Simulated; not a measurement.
The compound is MnCdSe₂ (space group P3m1, No. 156), taken as the geometry relaxed in a fixed cell with DFT PBE, scalar-relativistic, plane waves, PAW.

```yaml
crystal:
  lattice:
    - [4.26939, 0.00000, 0.00000]
    - [-2.13469, 3.69740, 0.00000]
    - [0.00000, 0.00000, 6.91662]
  atoms:
    - { symbol: Mn, position: [0.66667, 0.33333, 0.99557] }
    - { symbol: Cd, position: [0.00000, 0.00000, 0.50378] }
    - { symbol: Se, position: [0.00000, 0.00000, 0.88955] }
    - { symbol: Se, position: [0.66667, 0.33333, 0.36109] }
```

Bonds are taken as Cd–Se below 3 Å and Mn–Se below 2.9 Å; no other contact counts. The graph is simplified in the usual way: terminal and isolated atoms are pruned, two-connected atoms become edges.

Derive the underlying net.

The result is a uninodal 4-connected, three-periodic net: Mn, Cd and Se are 4-connected nodes. It is the lon net, known from lonsdaleite, wurtzite and tridymite. It is a single net, without interpenetration.

| node | links | point symbol | coordination sequence |
| --- | --- | --- | --- |
| Mn, Cd and Se | 4 | 6⁶ | 4 12 25 44 67 96 |

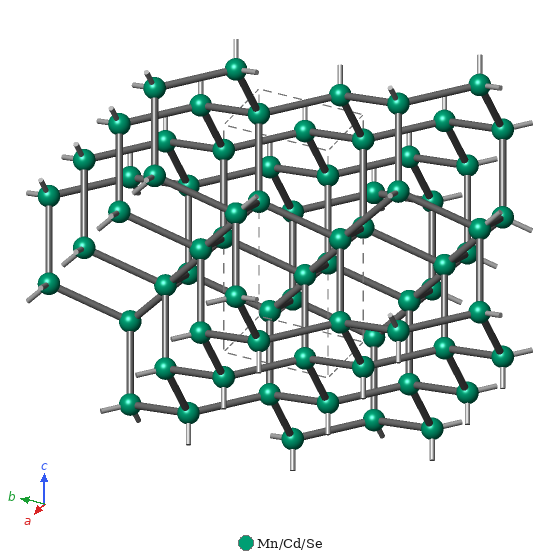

Nodes are coloured by topological kind. Short stubs are edges that leave the cut-out.

Time and hardware: the PBE relaxation behind this (4 atoms in its input) took 1.9 min of wall time on one thread (processor not recorded). The program was a development build.
